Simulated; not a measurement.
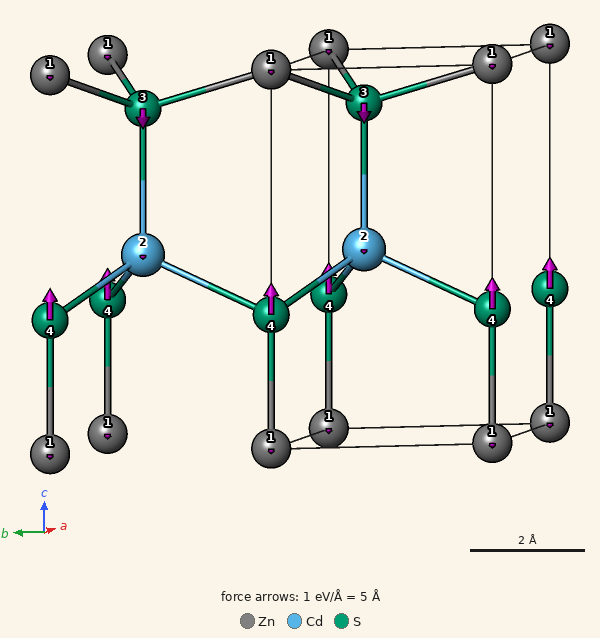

A changed version of a crystal of ZnCdS2 (built on the database structure type) at its r2SCAN-relaxed geometry, with the computed forces as purple arrows. The picture is a ball-and-stick view of the cell of the calculation, repeated 1 × 2 × 1 with one cell outlined, seen from a free direction.

Computed with DFT, HSE06, plane waves, PAW. (plane-wave cutoff 420 eV; k-point mesh 6 × 6 × 4; occupations fixed; no spin polarisation)

### Describe the distortion and the response.

All lengths are scaled by +2.2 % (volume +6.8 %). The atoms were relaxed with r2SCAN under that strain, and this is a single point on that geometry. Energy change: +12.1 meV per atom. Pressure: 0.7 GPa before, −3.2 GPa after. The principal stresses (compression positive) are −3.5 GPa along c and −3.0 GPa across it. The largest force is 0.12 eV/Å, on S4, along +c. The band gap: 2.49 eV before, 2.29 eV after. Some distances before and after: Cd–S 2.533 → 2.599 Å, S–Zn 2.397 → 2.455 Å, S–Zn 2.325 → 2.375 Å, Cd–S 2.501 → 2.547 Å. The space group stays P3m1 (No. 156).

Timing: of two timed runs behind this (HSE06 single point; inputs of 4 atoms), the shorter needed 92 s of wall time and the longer 98 s, on 4 threads of Arm Neoverse V1. Launch command: `dft run input.yaml --threads 4 --pin off --max-ram 4608MiB --backend cpu --events-out ev --progress --plain --runs-dir out`. The hosts were shared, and the program was a development build.
